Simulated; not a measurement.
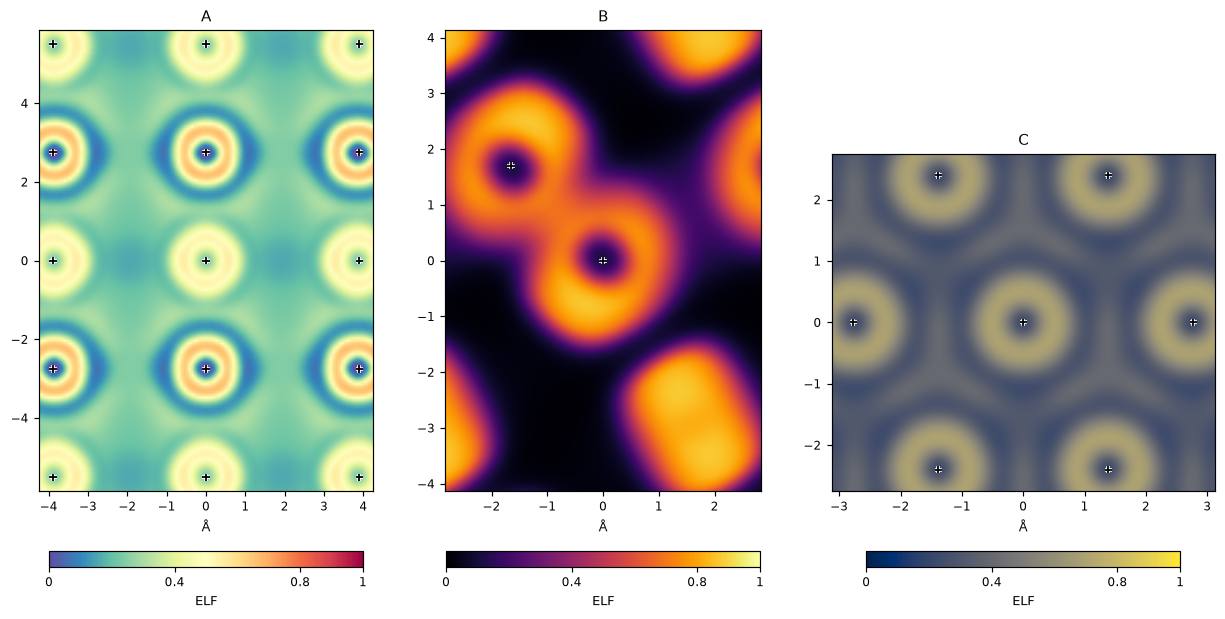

The ELF of 3 systems, each on a plane through atoms (crosses mark nuclei in the plane).

Computed with Kohn-Sham DFT of a periodic cell, LDA, built-in PAW.

System 1: Se, the (110) plane of the conventional cell. Space group P3₁21.

```
Se
1.0
     4.36620    0.00000    0.00000
    -2.18310    3.78124    0.00000
     0.00000    0.00000    4.95360
Se
3
Direct
  0.77460 0.77460 0.00000
  0.00000 0.22540 0.66667
  0.22540 0.00000 0.33333
```

System 2: Os, the (001) plane of the conventional cell. Space group P6₃/mmc; computed pressure about −23 GPa in this cell.

```
Os
1.0
     2.77008    0.00000    0.00000
    -1.38504    2.39896    0.00000
     0.00000    0.00000    4.37654
Os
2
Direct
  0.66667 0.33333 0.75000
  0.33333 0.66667 0.25000
```

System 3: TiPd$_{3}$, the (110) plane of the conventional cell. Space group Pm-3m; computed pressure about −10 GPa in this cell.

```
Pd Ti
1.0
     3.89492    0.00000    0.00000
     0.00000    3.89492    0.00000
     0.00000    0.00000    3.89492
Pd Ti
3 1
Direct
  0.50000 0.50000 0.00000
  0.50000 0.00000 0.50000
  0.00000 0.50000 0.50000
  0.00000 0.00000 0.00000
```

Which map belongs to which system?

Answer. Panel A is system 3, TiPd$_{3}$: the plane holds Pd and Ti. Ti–Pd (2.75 Å): the ELF is about 0.25 at the midpoint (no localised pair shows between them). Panel B is system 1, Se: the plane holds Se. Se–Se (2.37 Å): the ELF peaks at about 0.70 between the atoms. Panel C is system 2, Os: the plane holds Os. Os–Os (2.77 Å): the ELF is about 0.40 at the midpoint.

Wall times: LDA single point (2 runs, 2 to 4 atoms), 1.2 to 1.8 s each; LDA band structure (3 atoms), 14 s. They ran on 2 threads of AMD EPYC 7R13 (Zen 3). Launch command: `dft run input.yaml --threads 2 --pin off --max-ram 5632MiB --backend cpu --events-out ev --progress --plain --runs-dir out`. Each time covers all that its run computed. The hosts were shared, and the program was a development build.
